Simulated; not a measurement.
## Run report: SiO$_{2}$, geometry relaxation (part 1 of 4)

The run: geometry relaxation of SiO$_{2}$ (slab, 27 atoms in the cell). Method and program: DFT r2SCAN, scalar-relativistic, plane waves, PAW, no spin polarisation.

The structure derives from an entry of the Crystallography Open Database. It belongs to a series of runs on one base structure; here: (1 0 0) slab, atoms relaxed.

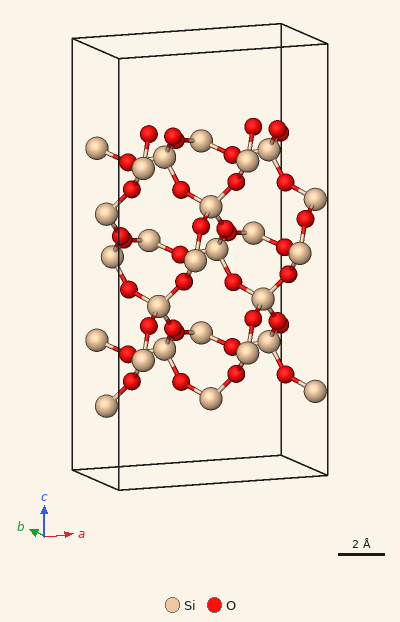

Fig. 1: The input geometry (ball-and-stick view of the 2 × 1 repeat of the cell, with the vacuum cut short, seen slightly off an axis). An atom can appear more than once, as a periodic image.

Input file:
```yaml
crystal:
  lattice:
    - [4.9249682638, 0.0, 0.0]
    - [0.0, 5.4174696873, 0.0]
    - [0.0, 0.0, 27.1770194833]
  atoms:
    - { symbol: Si, position: [0.0306532677, 0.3333333333, 0.2759684521] }
    - { symbol: O, position: [0.8408971974, 0.5482665954, 0.2987238321] }
    - { symbol: O, position: [0.220805446, 0.214933262, 0.3180909951] }
    - { symbol: O, position: [0.4382973566, 0.785066738, 0.3408463751] }
    - { symbol: Si, position: [0.7346733662, 0.6666666667, 0.3496274898] }
    - { symbol: Si, position: [0.2346733662, 0.0, 0.3592489063] }
    - { symbol: O, position: [0.9382973566, 0.8815999287, 0.3680300211] }
    - { symbol: O, position: [0.720805446, 0.4517334046, 0.3907854011] }
    - { symbol: O, position: [0.3408971974, 0.1184000713, 0.4101525641] }
    - { symbol: Si, position: [0.5306532677, 0.3333333333, 0.432907944] }
    - { symbol: O, position: [0.3408971974, 0.5482665954, 0.455663324] }
    - { symbol: O, position: [0.720805446, 0.214933262, 0.475030487] }
    - { symbol: O, position: [0.9382973566, 0.785066738, 0.497785867] }
    - { symbol: Si, position: [0.2346733662, 0.6666666667, 0.5065669817] }
    - { symbol: Si, position: [0.7346733662, 0.0, 0.5161883982] }
    - { symbol: O, position: [0.4382973566, 0.8815999287, 0.524969513] }
    - { symbol: O, position: [0.220805446, 0.4517334046, 0.547724893] }
    - { symbol: O, position: [0.8408971974, 0.1184000713, 0.567092056] }
    - { symbol: Si, position: [0.0306532677, 0.3333333333, 0.5898474359] }
    - { symbol: O, position: [0.8408971974, 0.5482665954, 0.6126028159] }
    - { symbol: O, position: [0.220805446, 0.214933262, 0.6319699789] }
    - { symbol: O, position: [0.4382973566, 0.785066738, 0.6547253589] }
    - { symbol: Si, position: [0.7346733662, 0.6666666667, 0.6635064736] }
    - { symbol: Si, position: [0.2346733662, 0.0, 0.6731278901] }
    - { symbol: O, position: [0.9382973566, 0.8815999287, 0.6819090049] }
    - { symbol: O, position: [0.720805446, 0.4517334046, 0.7046643849] }
    - { symbol: O, position: [0.3408971974, 0.1184000713, 0.7240315479] }
basis:
  ecutwfc: 500
kpoints:
  mp_grid: { grid: [6, 5, 1] }
hamiltonian:
  xc: r2scan
scf:
  occupations: { method: gaussian, width: 0.05 }
output:
  forces: true
  eigenvalues: true
  write_density: true
  write_potential: true
  elf: true
  volumetric_format: npy
relax:
  adjacent_minimum: "off"
  f_tol: 0.02
  max_steps: 60
efield:
  axis: 3
  dipole_correction: true
  ramp_width: 0.04
```

Run on 4 threads of Intel Xeon @ 2.50GHz (Skylake/Cascade Lake), 189 GiB of memory available, shared host.

Launched with:
```bash
dft run input.yaml --threads 4 --pin off --max-ram 10240MiB --backend cpu --events-out ev --progress --plain --runs-dir out
```

Output:
```
Engine: dft, x86_64-unknown-linux-gnu
Pseudopotentials: kind: paw
Pseudopotential: Si, paw, valence charge 4, recommended cutoff 500 eV (meta_gga), Si.paw
Pseudopotential: O, paw, valence charge 6, recommended cutoff 500 eV (meta_gga), O.paw
Functional definition: r2SCAN
  parameter k0 = 0.174
  parameter k1 = 0.065
  parameter a1 = 4.9479
  exchange = r2scan_x(k0 = k0, k1 = k1, a1 = a1)
  correlation = r2scan_c
Crystal: 27 atoms, lattice volume = 725.106 Å³
Basis set: ecut = 500 eV, 18373 PW (Γ), exchange–correlation on 144×160×800 points (64 copies of the dense FFT grid, shifted against one another)
Bands: 99, of which v1, the nominal top of the filled ones, is band 72 counted from 1 (71 counted from 0)
Symmetry: 1 space group operations
Space group: P1 (ITA 1), of the structure as read, at distance tolerance 9.0e-5 Å
k-points: 16 of 30 (time reversal used)
Non-local potential: Si, projectors of the file, l = 0: 2, l = 1: 2, l = 2: 2
Non-local potential: O, projectors of the file, l = 0: 2, l = 1: 2, l = 2: 1
PAW form: soft (Blöchl's): semilocal exchange-correlation on the pseudo side does not see the compensation charge
PAW frozen core: Si, regenerated for the run's functional (the file was generated under x = pbe(κ = 0.804, μ = 0.2195149727645171), c = pbe(β = 0.06672455060314922))
PAW frozen core: O, regenerated for the run's functional (the file was generated under x = pbe(κ = 0.804, μ = 0.2195149727645171), c = pbe(β = 0.06672455060314922))
PAW one-centre angular grid: Si, 302 points (default); XC on 160 Gauss nodes
PAW one-centre angular grid: O, 302 points (default); XC on 160 Gauss nodes
Initial density: superposition of atomic densities (neutral atoms: chi_scale 0, normalization atom), corrected by the library's trained network
Initial wavefunctions: pseudopotential atomic-orbital guess
Functional: x = r2scan, c = r2scan; τ floored in thin density (d = 2e-4 eV/Å³)
SCF iter   1: F=—  HF=-16008.364406 eV  |F-HF|=—  |Δ(HF+E_count)|=         —  Δρ=1.51e-2  dr2=1.09e0  dr2_τ=2.26e0  ethr=1.77e-3  p=-0.626 e·Å  D=-1.56e-1 V/Å  ΔV_dip=4.24 eV  dr2_dipole=2.04e-1  V_vac-E_F(+/−)=9.88/5.64 eV  ⟨swp⟩=7.6  Hψ=8370  notcnv=0  defer=276
efield: sawtooth ramp at fractional position 0.9800 (placed from the atoms, in the widest stretch of the axis that holds none; the zero of the levels goes with the place), width 0.0400; the density the first Hamiltonian is built on has a dipole p = -0.626 e·Å; the dipole correction subtracts the counter field D = -1.56e-1 V/Å, which shifts the + side's vacuum level by +4.24 eV against the − side's; the planar-averaged density in the ramp window peaks in size at 1.1e-5 e/Å³
preconditioner: auto → LDOS  [insulator: Δε(μ)=0.098 eV  Ē_g=16.522 eV  σ=0.050 eV  W_gap=0.82  n_scr=122 (ndim 8)  ℏωp=16.5 eV  f_vac=0.504  D(μ)=1.53/eV (n_scr^D=4)  ε∞_Penn≈2.0  β→1.0]
SCF iter   2: F=—  HF=-16016.341925 eV  |F-HF|=—  |Δ(HF+E_count)|=    7.98e0  Δρ=4.15e-2  dr2=9.60e1  dr2_τ=6.28e-1  ethr=7.55e-4  p=0.122 e·Å  D=3.03e-2 V/Å  ΔV_dip=-0.82 eV  dr2_dipole=7.48e1  V_vac-E_F(+/−)=7.32/8.14 eV  ⟨swp⟩=4.8  Hψ=3324  notcnv=0  defer=347  recentre
preconditioner: auto → Resta (q_TF=auto, 2.084 Å⁻¹)  ε∞=1.9  [insulator: Δε(μ)=2.330 eV  Ē_g=17.183 eV  σ=0.050 eV  W_gap=1.00  n_scr=122 (ndim 8)  ℏωp=16.5 eV  f_vac=0.503  D(μ)=0.00/eV (n_scr^D=0)  ε∞_Penn≈1.9  vacuum switching on, ρ_ref=2.1e-2 e/Å³  β→0.5]
SCF iter   3: F=—  HF=-16009.102334 eV  |F-HF|=—  |Δ(HF+E_count)|=    7.24e0  Δρ=1.22e-2  dr2=8.62e-1  dr2_τ=2.24e-2  ethr=7.55e-4  p=-0.690 e·Å  D=-1.72e-1 V/Å  ΔV_dip=4.68 eV  dr2_dipole=2.57e-1  V_vac-E_F(+/−)=9.87/5.19 eV  ⟨swp⟩=3.8  Hψ=2861  notcnv=0  defer=355
SCF iter   4: F=—  HF=-16009.056609 eV  |F-HF|=—  |Δ(HF+E_count)|=   4.57e-2  Δρ=1.04e-2  dr2=6.93e-1  dr2_τ=1.71e-2  ethr=5.98e-4  p=-0.663 e·Å  D=-1.65e-1 V/Å  ΔV_dip=4.50 eV  dr2_dipole=2.16e-1  V_vac-E_F(+/−)=9.85/5.35 eV  ⟨swp⟩=2.6  Hψ=1874  notcnv=0  defer=348
SCF iter   5: F=—  HF=-16009.043301 eV  |F-HF|=—  |Δ(HF+E_count)|=   1.33e-2  Δρ=3.82e-3  dr2=3.59e-1  dr2_τ=6.73e-3  ethr=4.82e-4  p=-0.724 e·Å  D=-1.81e-1 V/Å  ΔV_dip=4.91 eV  dr2_dipole=2.63e-1  V_vac-E_F(+/−)=9.79/4.88 eV  ⟨swp⟩=3.8  Hψ=1476  notcnv=0  defer=349
SCF iter   6: F=—  HF=-16008.956825 eV  |F-HF|=—  |Δ(HF+E_count)|=   8.65e-2  Δρ=3.39e-3  dr2=2.37e-1  dr2_τ=3.45e-3  ethr=2.49e-4  p=-0.599 e·Å  D=-1.49e-1 V/Å  ΔV_dip=4.06 eV  dr2_dipole=1.60e-1  V_vac-E_F(+/−)=9.79/5.72 eV  ⟨swp⟩=2.6  Hψ=1794  notcnv=0  defer=349
SCF iter   7: F=—  HF=-16008.906474 eV  |F-HF|=—  |Δ(HF+E_count)|=   5.04e-2  Δρ=9.71e-3  dr2=5.77e0  dr2_τ=3.53e-2  ethr=1.64e-4  p=-0.430 e·Å  D=-1.07e-1 V/Å  ΔV_dip=2.92 eV  dr2_dipole=4.52e0  V_vac-E_F(+/−)=9.69/6.77 eV  ⟨swp⟩=4.0  Hψ=2116  notcnv=0  defer=350  recentre
SCF iter   8: F=—  HF=-16008.901350 eV  |F-HF|=—  |Δ(HF+E_count)|=   5.12e-3  Δρ=1.75e-3  dr2=1.18e-1  dr2_τ=1.39e-3  ethr=1.64e-4  p=-0.490 e·Å  D=-1.22e-1 V/Å  ΔV_dip=3.33 eV  dr2_dipole=8.84e-2  V_vac-E_F(+/−)=9.72/6.40 eV  ⟨swp⟩=2.3  Hψ=1713  notcnv=0  defer=349
SCF iter   9: F=—  HF=-16008.894267 eV  |F-HF|=—  |Δ(HF+E_count)|=   7.08e-3  Δρ=1.29e-3  dr2=9.80e-2  dr2_τ=5.86e-4  ethr=8.18e-5  p=-0.472 e·Å  D=-1.18e-1 V/Å  ΔV_dip=3.20 eV  dr2_dipole=7.48e-2  V_vac-E_F(+/−)=9.71/6.51 eV  ⟨swp⟩=2.6  Hψ=1464  notcnv=0  defer=349
SCF iter  10: F=—  HF=-16008.892626 eV  |F-HF|=—  |Δ(HF+E_count)|=   1.64e-3  Δρ=1.66e-3  dr2=1.04e-1  dr2_τ=9.59e-4  ethr=6.80e-5  p=-0.468 e·Å  D=-1.17e-1 V/Å  ΔV_dip=3.17 eV  dr2_dipole=7.79e-2  V_vac-E_F(+/−)=9.70/6.53 eV  ⟨swp⟩=2.0  Hψ=1263  notcnv=0  defer=349
SCF iter  11: F=—  HF=-16008.889391 eV  |F-HF|=—  |Δ(HF+E_count)|=   3.24e-3  Δρ=1.17e-3  dr2=9.00e-2  dr2_τ=5.01e-4  ethr=6.80e-5  p=-0.460 e·Å  D=-1.15e-1 V/Å  ΔV_dip=3.12 eV  dr2_dipole=7.05e-2  V_vac-E_F(+/−)=9.70/6.58 eV  ⟨swp⟩=1.8  Hψ=1252  notcnv=0  defer=349
SCF iter  12: F=—  HF=-16008.886468 eV  |F-HF|=—  |Δ(HF+E_count)|=   2.92e-3  Δρ=2.73e-3  dr2=5.02e-1  dr2_τ=2.81e-3  ethr=6.25e-5  p=-0.436 e·Å  D=-1.09e-1 V/Å  ΔV_dip=2.96 eV  dr2_dipole=3.95e-1  V_vac-E_F(+/−)=9.68/6.72 eV  ⟨swp⟩=2.3  Hψ=1278  notcnv=0  defer=349  recentre
SCF iter  13: F=—  HF=-16008.883835 eV  |F-HF|=—  |Δ(HF+E_count)|=   2.63e-3  Δρ=7.77e-4  dr2=4.00e-2  dr2_τ=2.30e-4  ethr=6.25e-5  p=-0.441 e·Å  D=-1.10e-1 V/Å  ΔV_dip=2.99 eV  dr2_dipole=3.14e-2  V_vac-E_F(+/−)=9.69/6.70 eV  ⟨swp⟩=1.2  Hψ=1790  notcnv=0  defer=348
SCF iter  14: F=—  HF=-16008.883695 eV  |F-HF|=—  |Δ(HF+E_count)|=   1.40e-4  Δρ=5.59e-4  dr2=2.10e-2  dr2_τ=5.23e-5  ethr=2.78e-5  p=-0.441 e·Å  D=-1.10e-1 V/Å  ΔV_dip=2.99 eV  dr2_dipole=1.66e-2  V_vac-E_F(+/−)=9.69/6.70 eV  ⟨swp⟩=1.9  Hψ=1257  notcnv=0  defer=348
SCF iter  15: F=—  HF=-16008.883550 eV  |F-HF|=—  |Δ(HF+E_count)|=   1.46e-4  Δρ=2.42e-4  dr2=6.05e-4  dr2_τ=3.31e-5  ethr=1.46e-5  p=-0.443 e·Å  D=-1.11e-1 V/Å  ΔV_dip=3.01 eV  dr2_dipole=7.67e-7  V_vac-E_F(+/−)=9.70/6.69 eV  ⟨swp⟩=2.2  Hψ=1276  notcnv=0  defer=348
SCF iter  16: F=—  HF=-16008.883247 eV  |F-HF|=—  |Δ(HF+E_count)|=   3.03e-4  Δρ=2.87e-4  dr2=4.81e-3  dr2_τ=3.91e-5  ethr=4.20e-7  p=-0.444 e·Å  D=-1.11e-1 V/Å  ΔV_dip=3.01 eV  dr2_dipole=3.55e-3  V_vac-E_F(+/−)=9.70/6.69 eV  ⟨swp⟩=1.8  Hψ=1481  notcnv=0  defer=348
SCF iter  17: F=—  HF=-16008.883189 eV  |F-HF|=—  |Δ(HF+E_count)|=   5.80e-5  Δρ=1.94e-5  dr2=2.13e-5  dr2_τ=1.06e-6  ethr=4.20e-7  p=-0.443 e·Å  D=-1.11e-1 V/Å  ΔV_dip=3.00 eV  dr2_dipole=1.67e-5  V_vac-E_F(+/−)=9.70/6.69 eV  ⟨swp⟩=1.4  Hψ=1244  notcnv=0  defer=348
SCF iter  18: F=-16008.883188 eV  HF=-16008.883188 eV  |F-HF|=3.23e-7  |Δ(HF+E_count)|=   7.18e-7  Δρ=7.39e-6  dr2=4.01e-7  dr2_τ=2.87e-8  ethr=6.94e-9  p=-0.443 e·Å  D=-1.11e-1 V/Å  ΔV_dip=3.00 eV  dr2_dipole=1.84e-8  V_vac-E_F(+/−)=9.70/6.69 eV  ⟨swp⟩=26.8  Hψ=18859  notcnv=0
SCF 1 converged in 18 iterations: F = -16008.883188 eV  dr2 = 4.01e-7
  greatest PAW one-centre occupation: 0.887 electrons in one spin orbital (limit 2), on the O atom at site 26 (counted from 0), in its partial waves of l = 0
relax step   1: F+E_penalty+E_count = -16008.88318757 eV  Δ(F+E_penalty+E_count) = +0.000e0 eV  max|allowed force component| = 1.860e0 eV/Å  Δτ_max = 0.0000 Å  (18 SCF iters, dr2 threshold 1.00e-5 eV, accepted)
Initial density: handed on by an earlier stage of this run
Initial wavefunctions: those handed on with the density
iter 1 solved again at ethr=5.32e-4 eV; its pass at ethr=3.10e-3 eV (dr2=7.66e-1 eV) is discarded
```

The r2SCAN relaxation behind this (27 atoms in its input) took 48 min of wall time on 4 threads of Intel Xeon at 2.5 GHz (Skylake/Cascade Lake). The machine was shared, and the program was a development build.
